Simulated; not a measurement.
The structure in question:

```
CELL_PARAMETERS angstrom
4.49012 0.00000 0.00000
0.00000 4.49012 0.00000
0.00000 0.00000 4.49012
ATOMIC_POSITIONS crystal
Ba 0.50000 0.50000 0.50000
Pb 0.00000 0.00000 0.00000
O 0.00000 0.50000 0.00000
O 0.00000 0.00000 0.50000
O 0.50000 0.00000 0.00000
```

### Summarise the structure in words.

The material is BaPbO$_{3}$. It belongs to space group Pm-3m (No. 221) and has a primitive cubic lattice. Prototype: cubic perovskite. In the cell are 1 Ba, 1 Pb, 3 O, which makes 1 formula unit. Each Ba atom is coordinated by twelve O in a cuboctahedral arrangement at 3.17 Å. Each Pb atom is coordinated by six O in an octahedral arrangement at 2.25 Å. The coordination shell of O holds four Ba and two Pb in a distorted octahedral arrangement (3.17 Å to Ba, 2.25 Å to Pb). The bonds build a three-dimensional framework.

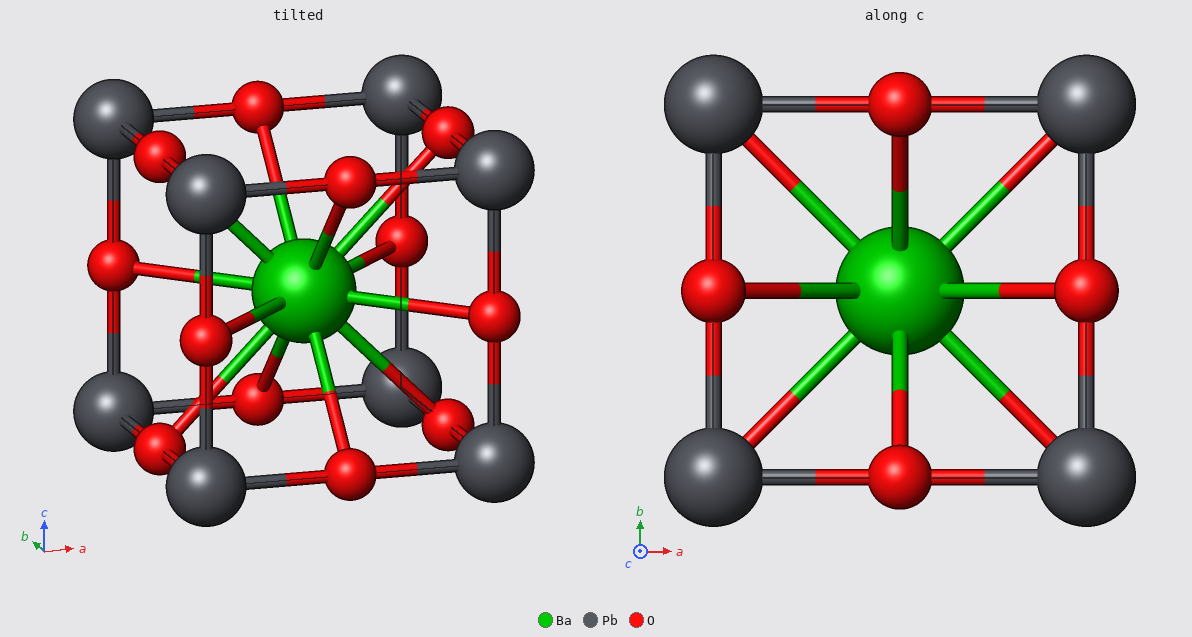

The image is a ball-and-stick drawing of a crystal, viewed slightly off an axis and along the c axis. The edges of the conventional unit cell are marked. Colours: barium green, lead dark grey, oxygen red.

It goes back to a structure listed in the Materials Project. The cell was then strained or its atoms displaced on purpose. It went into a calculation with the program.

At this level of theory the cell isn't at rest (stretched, at -7 GPa), so its distances can differ from those at equilibrium, the more so the softer the solid.

Timing: the PBE single point behind this (5 atoms in its input) took 4 s (wall time) on one thread of AMD EPYC 7B13 (Zen 3). The command was `dft run input.yaml --threads 1 --pin off --max-ram 2560MiB --backend cpu --events-out ev --progress --plain --runs-dir out`. The host was shared, and the program was a development build.
